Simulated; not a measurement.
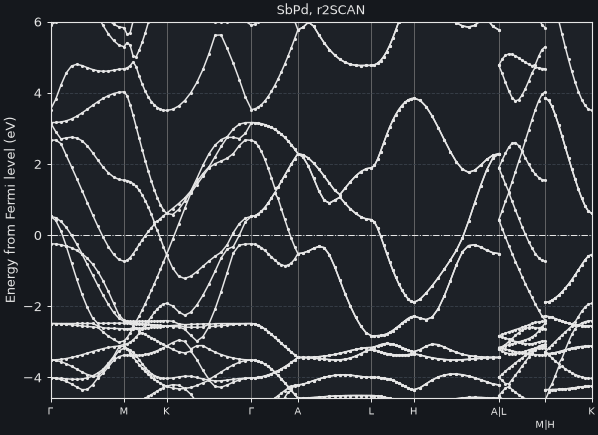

Describe the figure.

Band structure of SbPd, space group P6_3/mmc, 4 atoms in the cell. Level of theory: DFT r2SCAN, scalar-relativistic, plane waves, PAW, no spin polarisation, 12×12×8 k mesh, 500 eV cutoff. Energies are counted from the Fermi level.

A metal: 3 bands cross the Fermi level along this path. Bands cross the Fermi level on Γ–M, M–K, K–Γ, Γ–A, L–H, H–A and L–M, and not on A–L and H–K. At L the nearest levels lie 2.83 eV below and 0.44 eV above the Fermi level.

The r2SCAN single point behind this (4 atoms in its input) took 2.7 min on one thread of Arm Neoverse V1, with a peak memory of 0.96 GiB. The host was shared, and the program was a development build.
